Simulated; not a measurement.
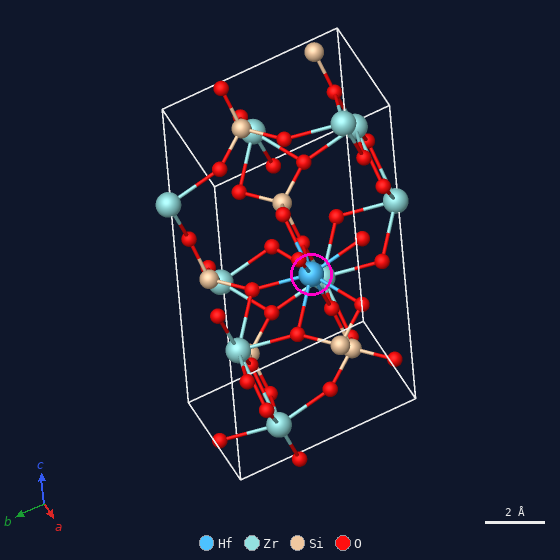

We look at a ball-and-stick model of the crystal from a general direction. Thin lines show the supercell, with boundary atoms drawn in all their periodic places. The host is ZrSiO$_{4}$, in a cell of 36 sites, and the cell is neutral. A ring marks the defect's site.

**What kind of defect was put in?**

Hafnium on a zirconium site (a substitutional impurity). It is bonded to eight O at about 2.1 to 2.3 Å. Some metal-metal contacts may not be counted.

The atoms were relaxed in the host's cell with DFT PBEsol, scalar-relativistic, plane waves, PAW.

Cost: the PBEsol relaxation behind this (36 atoms in its input) needed 10 s on 8 threads of Arm Neoverse V1, with a peak memory of 1.5 GiB. The machine was shared, and the program was a development build.
